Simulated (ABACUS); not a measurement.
## A series of single points on DyS

System: DyS (Fm-3m, 2 atoms in the cell).
Method: Kohn-Sham DFT of a periodic cell, PBE, PseudoDojo NC SR 0.4.1 PBE standard, lanthanides 3+ (f in core), spin-polarised (ABACUS 3.10.1).

The 7 runs differ only in the geometry, by an even scaling of the cell at fixed fractional positions. The structure derives from a Materials Project entry.

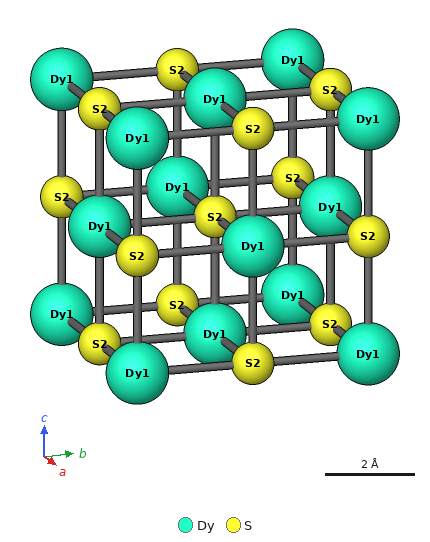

Figure 1. The structure of run 4 (ball-and-stick view of the cell 4 times as large as that of the calculation, set on its symmetry axes, seen slightly off an axis; atoms are numbered from 1 in the order of the input).

## The input of run 4
```
INPUT_PARAMETERS
suffix              DyS
calculation         scf
basis_type          pw
pseudo_dir          ./
symmetry            1
dft_functional      pbe
ecutwfc             57
pseudo_rcut         10
nspin               2
nbands              13
ks_solver           dav
smearing_method     fd
smearing_sigma      0.00367493
scf_thr             1e-08
scf_nmax            100
mixing_type         broyden
mixing_beta         0.4
cal_force           1
cal_stress          1
kpar                4
```

## File STRU of run 4
```
ATOMIC_SPECIES
Dy 162.5000 Dy.upf
S 32.0600 S.upf

LATTICE_CONSTANT
1.8897261246

LATTICE_VECTORS
0.0000000000 2.7516616278 2.7516616278
2.7516616278 0.0000000000 2.7516616278
2.7516616278 2.7516616278 0.0000000000

ATOMIC_POSITIONS
Direct

Dy
0.0
1
0.0000000000 0.0000000000 0.0000000000 1 1 1 mag 0

S
0.0
1
0.5000000000 0.5000000000 0.5000000000 1 1 1 mag 0
```

## File KPT of run 4
```
K_POINTS
0
Gamma
8 8 8 0 0 0
```

Command:
```bash
OMP_NUM_THREADS=1 mpirun -np 4 abacus > log
```

Lattice vectors (Å) and fractional positions of run 4:
```
   0.000000    2.751662    2.751662
   2.751662    0.000000    2.751662
   2.751662    2.751662    0.000000
Dy  0.000000  0.000000  0.000000
S   0.500000  0.500000  0.500000
```

Run 6 differs from it as follows:
```diff
-0.0000000000 2.7516616278 2.7516616278
-2.7516616278 0.0000000000 2.7516616278
-2.7516616278 2.7516616278 0.0000000000
+0.0000000000 2.7878718543 2.7878718543
+2.7878718543 0.0000000000 2.7878718543
+2.7878718543 2.7878718543 0.0000000000
```

## Results, with one run withheld

| run | volume per atom (Å³) | free energy per atom, from the lowest run given (meV) | pressure (GPa) |
| --- | --- | --- | --- |
| 1 | 19.585 | 28.27 | 7.30 |
| 2 | 20.001 | 12.68 | 4.71 |
| 3 | 20.418 | 3.47 | 2.39 |
| 4 | 20.835 | 0.00 | 0.30 |
| 5 | 21.251 | 1.67 | −1.58 |
| 6 | 21.668 | ? | ? |
| 7 | 22.085 | 18.41 | −4.77 |

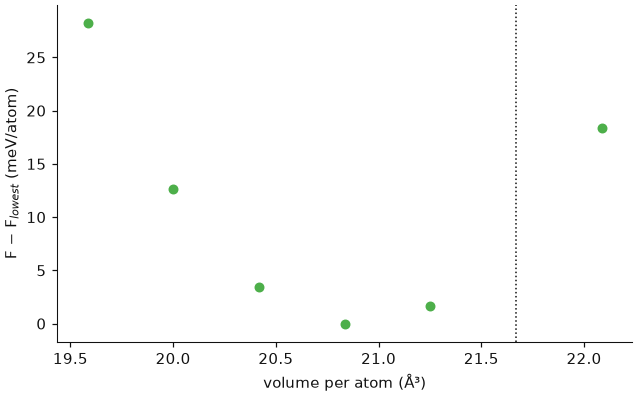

Figure 2. Free energy per atom of the runs given; the dotted line marks run 6.

Fit the runs given and predict run 6.

A cubic polynomial in V^(−2/3) (the Birch–Murnaghan form), fitted to the 6 runs given, misses them by under 0.01 meV per atom. With x = V^(−2/3) − 0.13278 Å⁻², it reads F = 0.73623 + 1626.3 x + 8.276e+05 x² + 1.4344e+06 x³ (meV per atom). At run 6 it gives 7.97 meV per atom, and the run itself gives 7.97. The slope of the fit gives a pressure −dF/dV of −3.24 GPa there, and the run prints −3.26 GPa. The fit has its minimum at 20.900 Å³ per atom, where V d²F/dV² gives 97.5 GPa: the bulk modulus at this level, since symmetry fixes the shape and the positions.

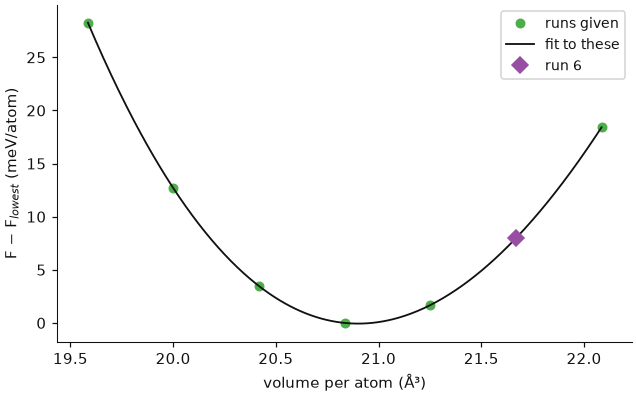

Figure 3. The fit and the withheld run.

## Some lines of the output (run 6)
```
[...]
 E_Fermi        0.8928206290         12.1474478465
 E_Fermi        0.8957824129         12.1877449835
 E_Fermi        0.8958697762         12.1889336228
 E_Fermi        0.8963797286         12.1958718800
 E_Fermi        0.8974068229         12.2098462158
 E_Fermi        0.8976625345         12.2133253497
 E_Fermi        0.8977426241         12.2144150252
 E_Fermi        0.8977895664         12.2150537074
 E_KS(sigma->0) -109.1793559656      -1485.4613451020
 E_Fermi        0.8977974831         12.2151614207
 final etot is -1485.4658823 eV
 EFERMI = 12.215161421 eV
 TOTAL-PRESSURE: -32.581064 KBAR
 !FINAL_ETOT_IS -1485.4658822720020908 eV
```

Notes: Points of doubt noted for this run: f electrons in core.

Time and hardware: 7 timed runs behind this (PBE equation of state; inputs of 2 atoms) took 6.2 to 8.7 s of wall time each (median 6.7 s), on 4 MPI ranks of Intel Xeon 6975P-C (Granite Rapids). The hosts were shared with other jobs, which can slow a run.
